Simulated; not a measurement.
# Ir: pressure against volume

Aim: scale the cell of Ir up and down at fixed shape and fractional positions, and get the equilibrium volume and bulk modulus with LAPW, PAW and all-electron datasets made for the crystal.

Computed with an electronic-structure code (DFT PBE, scalar-relativistic, unless a step's input says otherwise).

**Experimental background.**

Iridium (fcc metal, Fm-3m): electronic spectra and dielectric response

Iridium is a face-centred cubic metal held together largely by a broad, partly filled 5d band that crosses the Fermi level, so its low-energy optical response joins free-carrier and interband parts. Reflectivity of a sputtered polycrystalline film on oxidised silicon at room temperature, analysed by Kramers–Kronig transformation and Drude–Lorentz fitting, gives a bound-charge dielectric constant at zero frequency of 48 ± 10 [3]. This excludes the Drude term and corresponds to the interband part of a calculated response. Because the crystal is cubic, the film gives the same optical information as a single crystal [3]. The interband absorption peaks include those at 1.0, 1.9, 3.1 and 4.2 eV; they are assigned to transitions from occupied to empty 5d bands with the help of a calculated density of states [3].

Valence-band photoemission on iridium powder places the d-band centre at −3.99 eV relative to the Fermi level [4]. The spectrum samples occupied states only, so a centre taken over the whole d band would lie higher.

The empty 5d states appear at the L₃ edge. The fitted white-line maximum of a powder at room temperature is at 11218.1 ± 0.1 eV [1], while the first derivative for a metal foil gives a threshold of 11215.8 eV [2]. The two mark different points of the edge and need not coincide.

For the metallic component of the 4f₇/₂ and 4f₅/₂ core levels, photoemission gives about 61.0 and 64.0 eV in an anodised Ir(Ni) film on glassy carbon [5], and 60.8 and 63.8 eV in a partly oxidised film grown by atomic layer deposition on NiO/Ni/ZrO₂/n-Si [6]. The spin-orbit splitting is 3.0 eV in both.

Sources

[1] "Spin-Orbit Coupling in Iridium-Based 5d Compounds Probed by X-ray Absorption Spectroscopy" (2012, arXiv:1205.6540)
[2] "Iridium Single Atoms to Nanoparticles: Nurturing the Local Synergy with Cobalt‐Oxide Supported Palladium Nanoparticles for Oxygen Reduction Reaction" (2024, doi:10.1002/advs.202404076)
[3] "Dielectric constants of Ir, Ru, Pt, and IrO2: Contributions from bound charges" (2006, arXiv:cond-mat/0607027)
[4] "Sub-10-nm-sized Au@AuxIr1−x metal-core/alloy-shell nanoparticles as highly durable catalysts for acidic water splitting" (2024, doi:10.1093/nsr/nwae056)
[5] "Oxygen Evolution Reaction at IrO2/Ir(Ni) Film Electrodes Prepared by Galvanic Replacement and Anodization: Effect of Precursor Ni Film Thickness" (2019, doi:10.3390/molecules24112095)
[6] "Atomically dispersed iridium catalysts on silicon photoanode for efficient photoelectrochemical water splitting" (2023, doi:10.1038/s41467-023-36335-0)

Compared below:

From “Phase stability and electronic structure of iridium metal at the megabar range”, 2019, pmc:6586894, for a powder of Ir: bulk modulus 339 ± 3 GPa.

The results are compared with them further down.

## Step 1: The structure to begin with

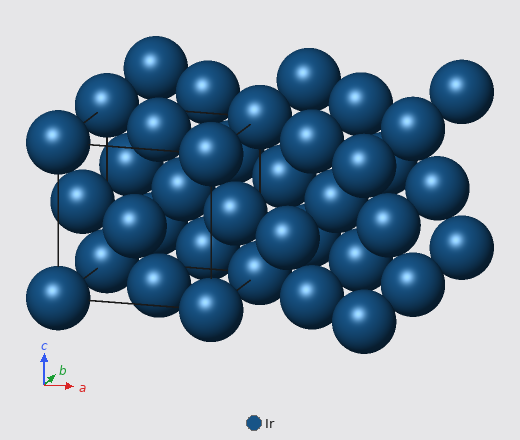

The starting structure, seen slightly off an axis (iridium blue). 2×2×1 cells are drawn. Atoms on the faces are drawn again on the opposite ones. The cell drawn here is the conventional one.

As a file:

```xyz
1
Lattice="0.0000 1.9270 1.9270 1.9270 0.0000 1.9270 1.9270 1.9270 0.0000" Properties=species:S:1:pos:R:3 pbc="T T T"
Ir    0.0000    0.0000    0.0000
```

Structure from a Materials Project entry, not relaxed further.

## Step 2: Volume × 0.9405, LAPW

Input file input.yaml:

```yaml
crystal:
  lattice:
    - [0.0, 1.8879624468, 1.8879624468]
    - [1.8879624468, 0.0, 1.8879624468]
    - [1.8879624468, 1.8879624468, 0.0]
  atoms:
    - { symbol: Ir, position: [0.0, 0.0, 0.0] }
kpoints:
  mp_grid: { grid: [18, 18, 18] }
scf:
  occupations: { method: fermi_dirac, width: 0.03 }
hamiltonian:
  xc: pbe
  pseudopotentials: { kind: all_electron, lapw: { basis_error: 0.0005 } }
output:
  forces: true
  stress: true
  eigenvalues: true
```

Log, shortened:

```text
LAPW: plane waves up to 9.125 Å⁻¹, error target 5.0e-4 eV per atom; small_component_spin mean_spin; Ir in spheres of 1.335 Å, 41 of its electrons in bands, Dirac shells []
[...]
Pseudopotentials: kind: all_electron
Pseudopotential: Ir, LAPW, valence charge 41, Koelling and Harmon's equation, gaussian nucleus
Functional definition: PBE
[...]
Crystal: 1 atoms, lattice volume = 13.459 Å³
Basis set: ecut = 317.20579386433786 eV, 169 PW (Γ), exchange–correlation at level 2
Bands: 25, of which v1, the nominal top of the filled ones, is band 21 counted from 1 (20 counted from 0)
Symmetry: 48 space group operations
Space group: Fm-3m (ITA 225), of the structure as read, at distance tolerance 2.4e-5 Å
k-points: 195 of 5832
[...]
SCF iter   1: F=—  HF=-485025.955105 eV  |F-HF|=—  |Δ(HF+E_count)|=         —  Δρ=1.77e-2  dr2=1.56e-2  ethr=3.76e-5  ⟨swp⟩=3.3  Hψ=31865  notcnv=0
[...]
the basis was enlarged: its passes take 1.1 MiB over the memory plan, 1 of 1 planned eigensolver slots
[...]
SCF iter   6: F=-485025.889755 eV  HF=-485025.889755 eV  |F-HF|=1.51e-9  |Δ(HF+E_count)|=   2.11e-7  Δρ=2.92e-6  dr2=3.60e-10  ethr=7.79e-10  ⟨swp⟩=3.0  Hψ=14615  notcnv=0
[...]
SCF converged after 6 iterations
Free energy (F): -485025.889755 eV
[...]
E sigma→0 (E₀):  -485025.888381 eV
Entropy (-TS):   -0.002747 eV (-2.747 meV/atom)
Fermi energy:    34.015160 eV
[...]
--- Forces (eV/Å), atoms counted from 1 ---
  atom   1  Ir    -0.00000000     0.00000000     0.00000000
[...]
--- Stress (GPa, compression-positive) ---
       31.069631      -0.000000      -0.000000
       -0.000000      31.069631       0.000000
       -0.000000       0.000000      31.069631
  P = ⅓ Tr σ = 31.0696 GPa (310.696 kbar)
--- Band table (eV; the first three rows and the last of 195) ---
  k-point 0: bands = ["-251.6653", "-251.6653", "-251.6653", "-251.6238", "-251.6238", "-59.0689", "-23.3674", "-23.3242", "-23.3242", "-23.3242", "-23.3106", "-23.3106", "-23.3106", "-15.4907", "-15.4907", "-15.4907", "22.3169", "29.7796", "29.7796", "29.7796", "32.6921", "32.6921", [...]
[...]
```

Run time: 18 s. Hardware: 1 thread, shared host.

Read from it: pressure 31.07 GPa; no gap.

## Step 3: Volume × 0.9405, PAW

Changes to input.yaml since step 2:

```diff
@@ -13,3 +13,3 @@
   xc: pbe
-  pseudopotentials: { kind: all_electron, lapw: { basis_error: 0.0005 } }
+  pseudopotentials: { kind: paw }
 output:
@@ -18 +18,2 @@
   eigenvalues: true
+  efg: { contact_densities: true }
```

Log, shortened:

```text
Ir: output.efg is read without spin–orbit coupling, which moves field gradients at and beside such atoms by some per cent and up to a factor of two; PAW files take it under magnetization.noncollinear and magnetization.spin_orbit
[...]
Pseudopotentials: kind: paw
Pseudopotential: Ir, paw, valence charge 17, recommended cutoff 420 eV (normal)
Functional definition: PBE
[...]
Crystal: 1 atoms, lattice volume = 13.459 Å³
Basis set: ecut = 420 eV, 259 PW (Γ), exchange–correlation on 36×36×36 points (8 copies of the dense FFT grid, shifted against one another)
Bands: 13, of which v1, the nominal top of the filled ones, is band 9 counted from 1 (8 counted from 0)
Symmetry: 48 space group operations
Space group: Fm-3m (ITA 225), of the structure as read, at distance tolerance 2.4e-5 Å
k-points: 195 of 5832
[...]
SCF converged after 6 iterations
Free energy (F): -11935.218659 eV
[...]
E sigma→0 (E₀):  -11935.217286 eV
Entropy (-TS):   -0.002746 eV (-2.746 meV/atom)
Fermi energy:    27.526877 eV
[...]
--- Forces (eV/Å), atoms counted from 1 ---
  atom   1  Ir     0.00000000     0.00000000    -0.00000000
[...]
--- Stress (GPa, compression-positive) ---
       31.184156       0.000000      -0.000000
        0.000000      31.184156       0.000000
       -0.000000       0.000000      31.184156
  P = ⅓ Tr σ = 31.1842 GPa (311.842 kbar)
--- PAW observables at the nuclei: V_zz in 10²¹ V/m², potentials from the cell's mean, atoms counted from 1 ---
  atom   1  Ir V_zz =    -0.000000   η = 0.0000   by run symmetry: forbidden
            electrostatic potential = -15800.274056 V   contact ρ = 11166144.563061 e/Å³
--- Band table (eV; the first three rows and the last of 195) ---
  k-point 0: bands = ["-65.5422", "-21.9719", "-21.9719", "-21.9719", "15.8212", "23.2870", "23.2870", "23.2870", "26.2021", "26.2021", "40.9228", "46.7180", "46.7180"]
[...]
```

Run time: 2.7 s. Hardware: 1 thread, shared host.

Result: pressure 31.18 GPa; no gap.

## Step 4: Volume × 0.9405, crystal datasets

Changes to input.yaml since step 3:

```diff
@@ -13,3 +13,3 @@
   xc: pbe
-  pseudopotentials: { kind: paw }
+  pseudopotentials: { kind: all_electron, datasets: crystal }
 output:
```

Log, shortened:

```text
[...]
Ir: output.efg is read without spin–orbit coupling, which moves field gradients at and beside such atoms by some per cent and up to a factor of two; PAW files take it under magnetization.noncollinear and magnetization.spin_orbit
[...]
Pseudopotentials: kind: all_electron
Pseudopotential: Ir, paw, valence charge 31, recommended cutoff 320 eV (normal), Koelling and Harmon's equation, gaussian nucleus
Functional definition: PBE
[...]
Crystal: 1 atoms, lattice volume = 13.459 Å³
Basis set: ecut = 320 eV, 169 PW (Γ), exchange–correlation on 32×32×32 points (8 copies of the dense FFT grid, shifted against one another)
Bands: 9, of which v1, the nominal top of the filled ones, is band 5 counted from 1 (4 counted from 0)
Symmetry: 48 space group operations
Space group: Fm-3m (ITA 225), of the structure as read, at distance tolerance 2.4e-5 Å
k-points: 195 of 5832
[...]
Fermi energy:    34.015154 eV
[...]
  The terms above E_closure are by the made datasets' own strengths, without shells solved beside the bands.
--- Forces (eV/Å), atoms counted from 1 ---
  atom   1  Ir     0.00000000    -0.00000000    -0.00000000
[...]
--- Stress (GPa, compression-positive) ---
       31.072212      -0.000000      -0.000000
       -0.000000      31.072212      -0.000000
        0.000000      -0.000000      31.072212
  P = ⅓ Tr σ = 31.0722 GPa (310.722 kbar)
  It holds what live shells' own plane waves past their cutoff add
--- PAW observables at the nuclei: V_zz in 10²¹ V/m², potentials from the cell's mean, atoms counted from 1 ---
  atom   1  Ir V_zz =    -0.000000   η = 0.0000   by run symmetry: forbidden
            electrostatic potential = -15800.136132 V   contact ρ = 11159961.050438 e/Å³
--- Band table (eV; the first three rows and the last of 195) ---
  k-point 0: bands = ["22.3168", "29.7797", "29.7797", "29.7797", "32.6920", "32.6920", "47.4079"]
[...]
```

Wall time 8.5 s (1 thread, shared host).

This run gives: pressure 31.07 GPa; no gap.

## Step 5: Volume × 0.97, LAPW

Input file input.yaml:

```yaml
crystal:
  lattice:
    - [0.0, 1.9074990472, 1.9074990472]
    - [1.9074990472, 0.0, 1.9074990472]
    - [1.9074990472, 1.9074990472, 0.0]
  atoms:
    - { symbol: Ir, position: [0.0, 0.0, 0.0] }
kpoints:
  mp_grid: { grid: [18, 18, 18] }
scf:
  occupations: { method: fermi_dirac, width: 0.03 }
hamiltonian:
  xc: pbe
  pseudopotentials: { kind: all_electron, lapw: { basis_error: 0.0005 } }
output:
  forces: true
  stress: true
  eigenvalues: true
```

Log, shortened:

```text
LAPW: plane waves up to 9.010 Å⁻¹, error target 5.0e-4 eV per atom; small_component_spin mean_spin; Ir in spheres of 1.349 Å, 41 of its electrons in bands, Dirac shells []
[...]
Pseudopotentials: kind: all_electron
Pseudopotential: Ir, LAPW, valence charge 41, Koelling and Harmon's equation, gaussian nucleus
Functional definition: PBE
[...]
Crystal: 1 atoms, lattice volume = 13.881 Å³
Basis set: ecut = 309.28704972095596 eV, 169 PW (Γ), exchange–correlation at level 2
Bands: 25, of which v1, the nominal top of the filled ones, is band 21 counted from 1 (20 counted from 0)
Symmetry: 48 space group operations
Space group: Fm-3m (ITA 225), of the structure as read, at distance tolerance 2.4e-5 Å
k-points: 195 of 5832
[...]
SCF iter   1: F=—  HF=-485026.019007 eV  |F-HF|=—  |Δ(HF+E_count)|=         —  Δρ=1.74e-2  dr2=1.59e-2  ethr=3.84e-5  ⟨swp⟩=3.3  Hψ=31840  notcnv=0
[...]
the basis was enlarged: its passes take 1.1 MiB over the memory plan, 1 of 1 planned eigensolver slots
[...]
SCF iter   6: F=-485025.952209 eV  HF=-485025.952209 eV  |F-HF|=1.46e-9  |Δ(HF+E_count)|=   2.39e-7  Δρ=2.87e-6  dr2=3.34e-10  ethr=8.84e-10  ⟨swp⟩=3.0  Hψ=14640  notcnv=0
[...]
SCF converged after 6 iterations
Free energy (F): -485025.952209 eV
[...]
E sigma→0 (E₀):  -485025.950752 eV
Entropy (-TS):   -0.002914 eV (-2.914 meV/atom)
Fermi energy:    32.779854 eV
[...]
--- Forces (eV/Å), atoms counted from 1 ---
  atom   1  Ir    -0.00000000    -0.00000000     0.00000000
[...]
--- Stress (GPa, compression-positive) ---
       16.756924      -0.000000       0.000000
       -0.000000      16.756924      -0.000000
        0.000000      -0.000000      16.756924
  P = ⅓ Tr σ = 16.7569 GPa (167.569 kbar)
--- Band table (eV; the first three rows and the last of 195) ---
[... band rows left out ...]
[...]
```

Wall time 18 s (1 thread, shared host).

In short: pressure 16.76 GPa; no gap.

## Step 6: Volume × 0.97, PAW

Changes to input.yaml since step 5:

```diff
@@ -13,3 +13,3 @@
   xc: pbe
-  pseudopotentials: { kind: all_electron, lapw: { basis_error: 0.0005 } }
+  pseudopotentials: { kind: paw }
 output:
@@ -18 +18,2 @@
   eigenvalues: true
+  efg: { contact_densities: true }
```

Log, shortened:

```text
Ir: output.efg is read without spin–orbit coupling, which moves field gradients at and beside such atoms by some per cent and up to a factor of two; PAW files take it under magnetization.noncollinear and magnetization.spin_orbit
[...]
Pseudopotentials: kind: paw
Pseudopotential: Ir, paw, valence charge 17, recommended cutoff 420 eV (normal)
Functional definition: PBE
[...]
Crystal: 1 atoms, lattice volume = 13.881 Å³
Basis set: ecut = 420 eV, 283 PW (Γ), exchange–correlation on 40×40×40 points (8 copies of the dense FFT grid, shifted against one another)
Bands: 13, of which v1, the nominal top of the filled ones, is band 9 counted from 1 (8 counted from 0)
Symmetry: 48 space group operations
Space group: Fm-3m (ITA 225), of the structure as read, at distance tolerance 2.4e-5 Å
k-points: 195 of 5832
[...]
SCF converged after 6 iterations
Free energy (F): -11935.281383 eV
[...]
E sigma→0 (E₀):  -11935.279926 eV
Entropy (-TS):   -0.002914 eV (-2.914 meV/atom)
Fermi energy:    26.488443 eV
[...]
--- Forces (eV/Å), atoms counted from 1 ---
  atom   1  Ir    -0.00000000     0.00000000    -0.00000000
[...]
--- Stress (GPa, compression-positive) ---
       16.842302       0.000000       0.000000
       -0.000000      16.842302      -0.000000
        0.000000       0.000000      16.842302
  P = ⅓ Tr σ = 16.8423 GPa (168.423 kbar)
--- PAW observables at the nuclei: V_zz in 10²¹ V/m², potentials from the cell's mean, atoms counted from 1 ---
  atom   1  Ir V_zz =    +0.000000   η = 0.0000   by run symmetry: forbidden
            electrostatic potential = -15799.043195 V   contact ρ = 11166130.340281 e/Å³
--- Band table (eV; the first three rows and the last of 195) ---
  k-point 0: bands = ["-66.4816", "-22.9458", "-22.9458", "-22.9458", "15.1203", "22.4446", "22.4446", "22.4446", "25.2213", "25.2213", "39.9914", "45.6109", "45.6109"]
[...]
```

Run time: 2.6 s. Hardware: 1 thread, shared host.

In short: pressure 16.84 GPa; no gap.

[end of part 1 of 2]
